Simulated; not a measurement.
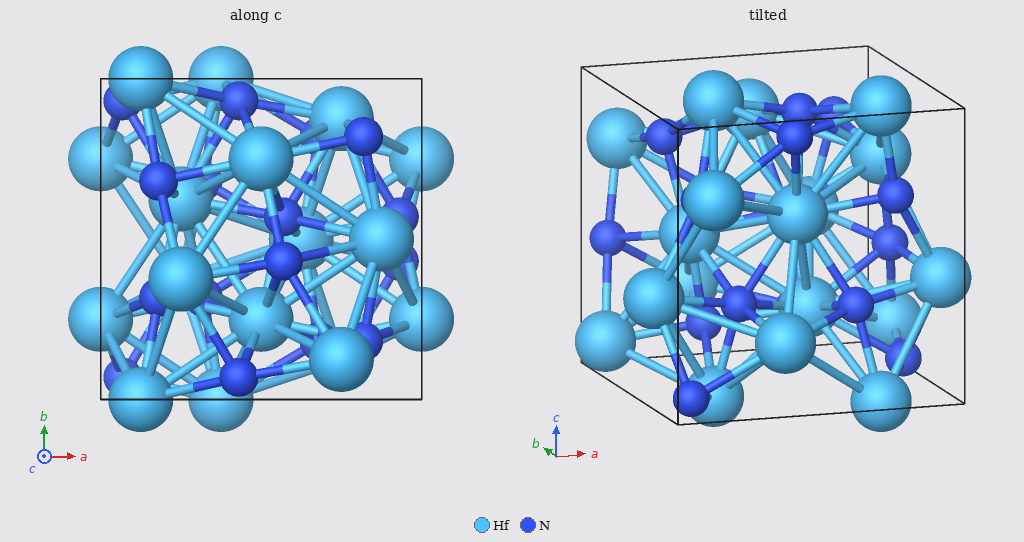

Ball-and-stick representation of a periodic structure, projected along the c axis and slightly off an axis. Atoms at the boundary of the conventional unit cell (the box) are drawn once for each face, edge or corner they touch.

Hf3N4, space group I-43d (No. 220), a = 6.67 Å, b = 6.67 Å, c = 6.67 Å, α = 90.00°, β = 90.00°, γ = 90.00°.

Theory: DFT PBE, scalar-relativistic, plane waves, PAW. Numerical settings: plane waves up to 420 eV, k-points about 0.22 Å⁻¹ apart, Gaussian smearing of 0.02 eV, no spin polarisation.

What is the electronic character?

A semiconductor at this level, with a gap of 1.09 eV on the k-mesh (the true edges may lie between mesh points, so the gap can be somewhat smaller).

The structure comes from a structure based on an entry of the Crystallography Open Database. The cell was then strained or its atoms displaced on purpose. The atoms were relaxed in a fixed cell with DFT PBE, scalar-relativistic, plane waves, PAW.

At this level of theory the run's own cell isn't at rest (compressed, at 7 GPa), so its distances can differ from those at equilibrium, the more so the softer the solid.

Timing: the PBE relaxation behind this (14 atoms in its input) took 58 s of wall time on 4 threads of Intel Xeon at 2.5 GHz (Skylake/Cascade Lake), with a peak memory of 0.79 GiB. Command: `dft run input.yaml --threads 4 --pin off --max-ram 10240MiB --backend cpu --events-out ev --progress --plain --runs-dir out`. The host was shared with other jobs. The program was a development build.
